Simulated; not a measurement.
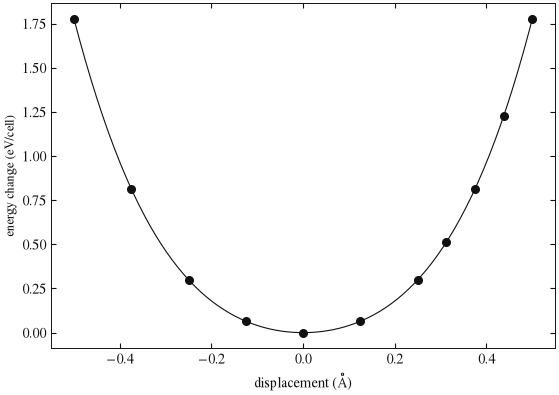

The plot gives the computed energy change against displacement for ZrS₂, space group P-3m1 (No. 164).

The given structure:
```xyz
3
Lattice="3.6300 0.0000 0.0000 -1.8150 3.1437 0.0000 0.0000 0.0000 5.8500" Properties=species:S:1:pos:R:3 pbc="T T T"
Zr    0.0000    0.0000    0.0000
S     0.0000    2.0958    1.4578
S     1.8150    1.0479    4.3922
```

Calculation: all atoms of one element of a crystal moved along a line, all else fixed, by plane-wave density functional theory with PAW datasets, free energies less that of the undisturbed cell, pressure positive in compression; scalar-relativistic. Level: r2SCAN, no spin polarisation.

```json
{"setting": "wave cutoff", "value": "500 eV"}
{"setting": "k mesh", "value": "12×12×6"}
{"setting": "occupations", "value": "Gaussian"}
{"setting": "smearing width", "value": "0.05 eV"}
{"setting": "k shift", "value": "(0, 0, 0) (mesh steps)"}
{"setting": "start", "value": "as given"}
{"setting": "moved element", "value": "S"}
{"setting": "direction", "value": "(0, -0.8209, -0.571) (Cartesian unit vector)"}
```

The points at displacement −0.375, −0.125, 0.25 and 0.5 follow from computed ones by symmetry.

From this curve and the settings, what does the calculation give for the force along the direction (sum over moved atoms), pressure and gap on the k mesh at the same points?

The force along the direction (sum over moved atoms) falls from 10.1 eV/Å at displacement −0.5000 Å to −10.1 eV/Å at 0.5000 Å, and changes sign near 0.00 Å. The pressure goes from 13.6 GPa at displacement −0.5000 Å to 13.6 GPa at 0.5000 Å, not monotonically, with a low of 2.7 GPa at 0.0000 Å. The gap on the k mesh stays open and runs from 0.688 eV at displacement −0.5000 Å to 0.688 eV at 0.5000 Å, with its largest value, 1.123 eV, at −0.1250 Å.

```
displacement (Å)  force along the direction (sum over moved atoms) (eV/Å)  pressure (GPa)  gap on the k mesh (eV)
         -0.5000                                                     10.1            13.6                   0.688
         -0.3750                                                      5.6             8.2                   0.895
         -0.2500                                                      2.8             4.9                   1.045
         -0.1250                                                      1.1             3.2                   1.123
          0.0000                                                      0.0             2.7                   1.100
          0.1250                                                     -1.1             3.2                   1.123
          0.2500                                                     -2.8             4.9                   1.045
          0.3125                                                     -4.1             6.3                   0.978
          0.3750                                                     -5.6             8.2                   0.895
          0.4375                                                     -7.6            10.6                   0.798
          0.5000                                                    -10.1            13.6                   0.688
```

Note: reference crystal is not relaxed.

Time and hardware: 7 of the runs behind this (r2SCAN single point; inputs of 3 atoms) took 32 s to 2.2 min of wall time each (median 97 s), on one thread of Intel Xeon at 2.5 GHz (Skylake/Cascade Lake). Launch command: `dft run input.yaml --threads 1 --pin off --max-ram 2560MiB --backend cpu --events-out ev --progress --plain --runs-dir out`. The hosts were shared with other jobs. The program was a development build.
